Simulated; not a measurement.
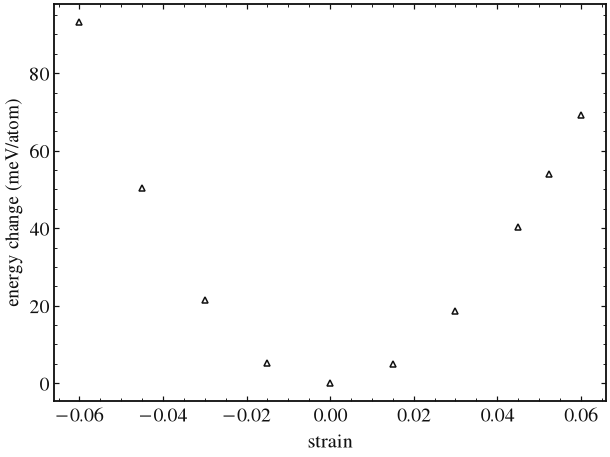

The plot gives the computed energy change against strain.

Method: homogeneous strain of a crystal along one Voigt pattern with engineering shear, fractional coordinates fixed, by plane-wave density functional theory with PAW datasets, free energies less that of the undisturbed cell, pressure positive in compression; scalar-relativistic. Level: PBEsol, no spin polarisation.

> For which of these solids was it computed?
A. Si₂Ni, Fm-3m (No. 225), 13.1 Å³/atom, strain pattern [1, -1, 0, 0, 0, 0]
B. Pt, P6_3/mmc (No. 194), 15.8 Å³/atom, strain pattern [0, 0, 0, 0, 1, 0]
C. C, R-3m (No. 166), 5.6 Å³/atom, strain pattern [0, 0, 1, 0, 0, 0]

C, C: energy change from 0.00 meV/atom to 93.18 meV/atom. The others give: Pt, energy change from 0.00 meV/atom to 10.82 meV/atom; Si₂Ni, energy change from 0.00 meV/atom to 1.80 meV/atom.

For Pt, limits of the calculation: reference crystal is not relaxed.

For Si₂Ni, limits of the calculation: no spin polarisation, a magnetic state may lie lower.

Time and hardware: 28 of the runs behind this (PBEsol single point; inputs of 2 to 10 atoms) needed 5.3 to 51 s of wall time each (median 21 s), on 1 to 2 threads of various Intel Xeon processors. The hosts were shared, and the program was a development build.
